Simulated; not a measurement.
**A series of single points on K$_{2}$PtC$_{2}$**

System: K$_{2}$PtC$_{2}$ (P-3m1, 5 atoms in the cell).
Method: DFT LDA, scalar-relativistic, plane waves, PAW, no spin polarisation.

The 9 runs differ only in the geometry, by a strain of the cell at fixed fractional positions. Against run 5, the strain is εzz = η. The structure derives from a Materials Project entry.

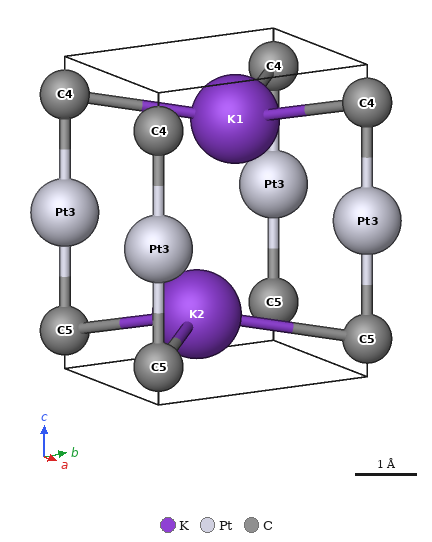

Figure 1. The structure of run 5 (ball-and-stick view of the cell of the calculation, seen slightly off an axis; atoms are numbered from 1 in the order of the input).

### Input of run 5
```yaml
crystal:
  lattice:
    - [5.1383393208, 0.0, 0.0]
    - [-2.5691696604, 4.4499323851, 0.0]
    - [0.0, 0.0, 5.2205160165]
  atoms:
    - { symbol: K, position: [0.3333333333, 0.6666666667, 0.77823773] }
    - { symbol: K, position: [0.6666666667, 0.3333333333, 0.22176227] }
    - { symbol: Pt, position: [0.0, 0.0, 0.5] }
    - { symbol: C, position: [0.0, 0.0, 0.87788653] }
    - { symbol: C, position: [0.0, 0.0, 0.12211347] }
basis:
  ecutwfc: 420
kpoints:
  mp_grid: { grid: [6, 6, 6] }
hamiltonian:
  xc: lda
scf:
  occupations: { method: gaussian, width: 0.05 }
output:
  forces: true
  stress: true
  eigenvalues: true
```

Lattice vectors (Å) and fractional positions of run 5:
```
   5.138339    0.000000    0.000000
  -2.569170    4.449932    0.000000
   0.000000    0.000000    5.220516
K   0.333333  0.666667  0.778238
K   0.666667  0.333333  0.221762
Pt  0.000000  0.000000  0.500000
C   0.000000  0.000000  0.877887
C   0.000000  0.000000  0.122113
```

Run 8 differs from it as follows:
```diff
-    - [0.0, 0.0, 5.2205160165]
+    - [0.0, 0.0, 5.2854478078]
```

### Results, with one run withheld

| run | strain parameter η (%) | free energy per atom, from the lowest run given (meV) | pressure (GPa) | gap on the mesh (eV) |
| --- | --- | --- | --- | --- |
| 1 | −2.4876 | 5.50 | 0.70 | 0.76 |
| 2 | −1.9900 | 1.92 | −0.13 | 0.79 |
| 3 | −1.4925 | 0.12 | −0.92 | 0.81 |
| 4 | −0.9950 | 0.00 | −1.68 | 0.83 |
| 5 | 0.0000 | 4.56 | −3.10 | 0.87 |
| 6 | 0.4975 | 9.08 | −3.76 | 0.89 |
| 7 | 0.9950 | 15.02 | −4.40 | 0.91 |
| 8 | 1.2438 | ? | ? | ? |
| 9 | 1.4925 | 22.31 | −5.00 | 0.93 |

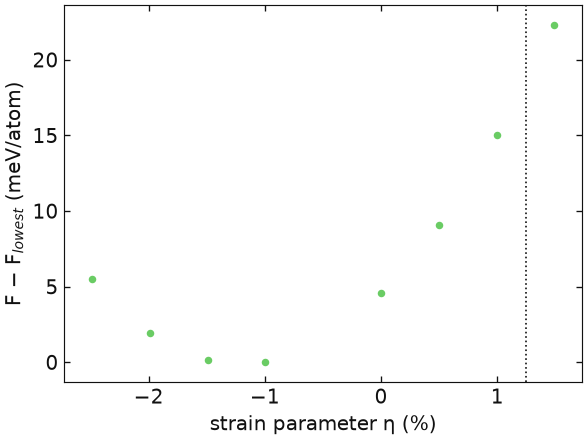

Figure 2. Free energy per atom of the runs given; the dotted line marks run 8.

What should run 8 give?

A cubic polynomial in the coordinate, fitted to the 8 runs given, misses them by at most 0.01 meV per atom. With x = η + 0.4975, it reads F = 1.5012 + 4.5993 x + 3.1312 x² − 0.094798 x³ (meV per atom). At run 8 it gives 18.50 meV per atom, and the run itself gives 18.50. The fit has its minimum at η = −1.2089 %. The gap on the mesh goes, without turning, from 0.76 eV in run 1 to 0.93 eV in run 9; run 8 has 0.92 eV. These are gaps of this functional on this mesh, which can miss the band edges; they aren't the measured gap.

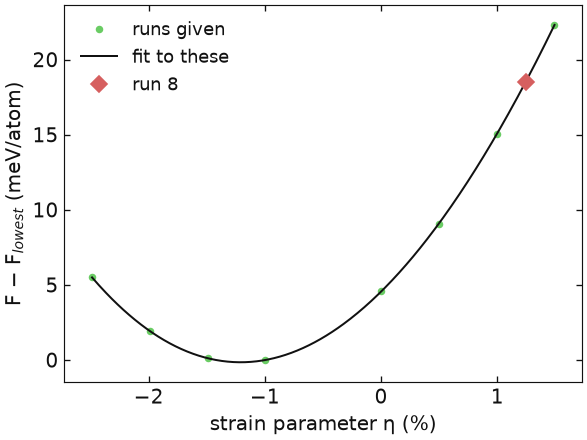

Figure 3. The fit and the withheld run.

### Output, shortened to warnings, some set-up lines, iterations and results (run 8)
```
Basis set: ecut = 420 eV, 2375 PW (Γ)
Symmetry: 12 space group operations
k-points: 34 of 216
Initial density: superposition of atomic densities (neutral atoms: chi_scale 0, normalization atom), corrected by the library's trained network
[...]
SCF iter   1: F=—  HF=-15723.522984 eV  |F-HF|=—  |Δ(HF+E_count)|=         —  Δρ=5.75e-3  dr2=4.57e-2  ethr=1.77e-3  ⟨swp⟩=6.2  Hψ=4101  notcnv=0
SCF iter   2: F=—  HF=-15723.511491 eV  |F-HF|=—  |Δ(HF+E_count)|=   1.15e-2  Δρ=2.84e-3  dr2=7.32e-3  ethr=1.04e-4  ⟨swp⟩=2.4  Hψ=1544  notcnv=0  defer=23
SCF iter   3: F=—  HF=-15723.509372 eV  |F-HF|=—  |Δ(HF+E_count)|=   2.12e-3  Δρ=7.91e-4  dr2=9.43e-4  ethr=1.66e-5  ⟨swp⟩=2.1  Hψ=1153  notcnv=0
SCF iter   4: F=—  HF=-15723.509247 eV  |F-HF|=—  |Δ(HF+E_count)|=   1.25e-4  Δρ=3.97e-4  dr2=2.76e-4  ethr=2.14e-6  ⟨swp⟩=2.0  Hψ=1190  notcnv=0
SCF iter   5: F=—  HF=-15723.509207 eV  |F-HF|=—  |Δ(HF+E_count)|=   3.98e-5  Δρ=1.18e-4  dr2=1.77e-5  ethr=6.27e-7  ⟨swp⟩=2.0  Hψ=1190  notcnv=0
SCF iter   6: F=—  HF=-15723.509212 eV  |F-HF|=—  |Δ(HF+E_count)|=   4.87e-6  Δρ=2.02e-5  dr2=7.03e-7  ethr=4.02e-8  ⟨swp⟩=2.2  Hψ=1098  notcnv=0
SCF iter   7: F=-15723.509213 eV  HF=-15723.509212 eV  |F-HF|=4.27e-8  |Δ(HF+E_count)|=   4.70e-7  Δρ=5.18e-6  dr2=3.74e-8  ethr=2.27e-10  ⟨swp⟩=6.9  Hψ=4047  notcnv=0
SCF 1 converged in 7 iterations: F = -15723.509213 eV  dr2 = 3.74e-8
SCF converged after 7 iterations
Free energy (F): -15723.509213 eV
Harris-Foulkes:  -15723.509212 eV  (|F-HF|=4.27e-8)
Internal energy: -15723.509213 eV  (E = F + TS)
E sigma→0 (E₀):  -15723.509213 eV
Fermi energy:    5.660818 eV
--- Per-component energies (eV) ---
  E_band       = -629.622932
  E_kinetic    = 1318.855451
  E_local      = -4581.551274  (includes V_loc(G=0)·N_el)
  E_nonlocal   = 294.709967
  E_hartree    = 1727.053455
  E_xc         = -618.598027
  E_vxc        = -744.260480  (∫ρ·V_xc dr)
  E_paw        = -10846.271680  (= ΣΔE_a)
  E_vpaw       = -371.488180  (= ΣTr[D̂ρ^β])
  E_aug_tail   = 0.000197  (compensation charges beyond the density's cutoff)
  E_ewald      = -3018.811836
  E_core_change = 1.104534  (= ΣΔE_core)
  E_smearing   = -0.000000  (= −TS)
  E_closure    = 0.000000  (closes the sum)
  Σ components = -15723.509213   (vs F -15723.509213, Δ=0.00e0)
--- Forces (eV/Å), atoms counted from 1 ---
  atom   1  K      0.00000000     0.00000000    -0.09301435
  atom   2  K     -0.00000000    -0.00000000     0.09301435
  atom   3  Pt     0.00000000     0.00000000     0.00000000
  atom   4  C     -0.00000000    -0.00000000     0.77655250
  atom   5  C      0.00000000     0.00000000    -0.77655250
  max |Σ_I F_I| component: 0.00e0 eV/Å
--- Stress (GPa, compression-positive) ---
       -2.135673       0.000000       0.000000
        0.000000      -2.135673      -0.000000
        0.000000      -0.000000      -9.828617
  P = ⅓ Tr σ = -4.7000 GPa (-47.000 kbar)
```

Notes: Spin–orbit coupling is left out, which matters for Pt.

Run times: 9 timed runs behind this (LDA single point; inputs of 5 atoms) needed 4.7 to 5.1 s of wall time each (median 4.8 s), on one thread (processor not recorded). The program was a development build.
